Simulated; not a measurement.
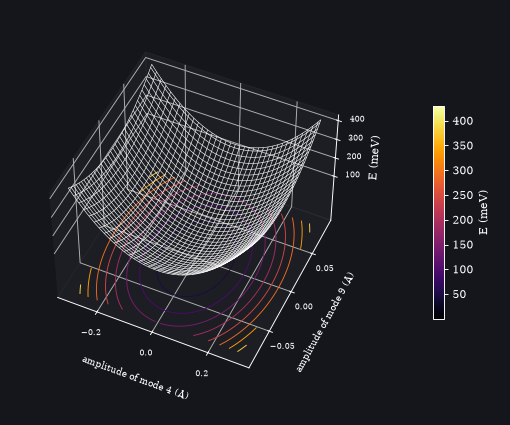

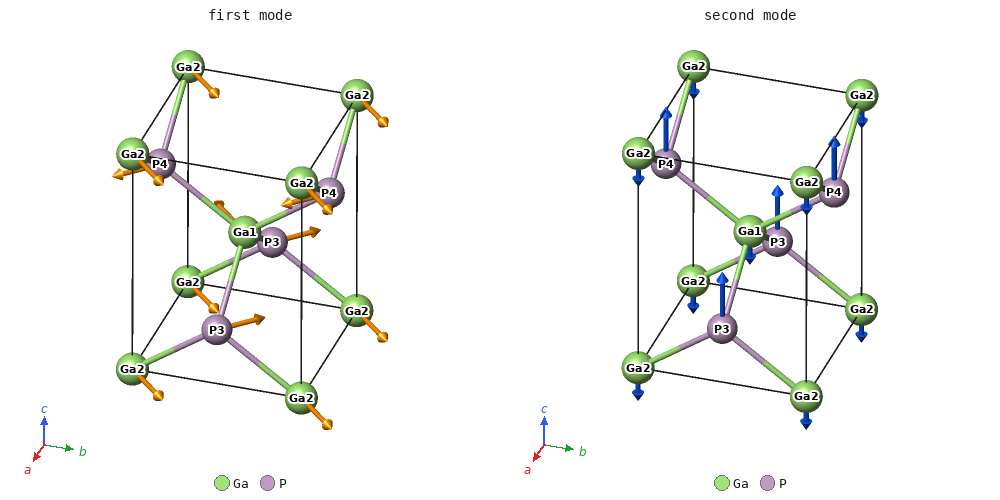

Energy landscape of GaP (F-43m, No. 216; 4 atoms in the cell). The energy is mapped over two normal modes frozen in (zone-centre modes of the 4-atom cell of this scan, which folds in the wave vector (0, 1/2, 1/2) of the primitive cell). First axis: amplitude of mode 4 (101 cm⁻¹), largest displacement. Second axis: amplitude of mode 9 (365 cm⁻¹), largest displacement. Nothing is relaxed (the cell and all other modes fixed). The scan uses a 7 × 7 grid; 16 points were computed and 33 follow by symmetry. Points are written as (first, second). Energies are in meV per cell, from the lowest grid point. Computed with DFT LDA, scalar-relativistic, plane waves, PAW. Settings: cutoff 420 eV, k-mesh 8×8×6 in the order of the run's cell vectors, gaussian smearing 0.05 eV, no spin polarisation.

The picture shows a relief with its contours projected below, the highest walls cut off. Between grid points the surface is interpolated. The second picture is the structure at the lowest point

Describe this landscape.

Answer. The lowest grid point is at (0.0 Å, 0.000 Å). It is the only kind of minimum in the scanned range. The highest grid point, (−0.3 Å, −0.083 Å), lies 429 meV above the lowest. The gap on the k-mesh is 1.4 eV at the lowest point and runs from 0.9 to 1.4 eV over the map.

Grid values (meV):

```tsv
second ↓, first →	−0.3	−0.2	−0.1	0.0	0.1	0.2	0.3
0.083	429	274	181	150	181	274	429
0.055	359	196	99	67	99	196	359
0.028	316	150	50	17	50	150	316
0.000	302	134	33	0	33	134	302
−0.028	316	150	50	17	50	150	316
−0.055	359	196	99	67	99	196	359
−0.083	429	274	181	150	181	274	429
```

The whole map (16 points run) took 3.9 min on 1 thread of Intel(R) Xeon(R) Platinum 8375C CPU @ 2.90GHz (Ice Lake), with other jobs on the host.
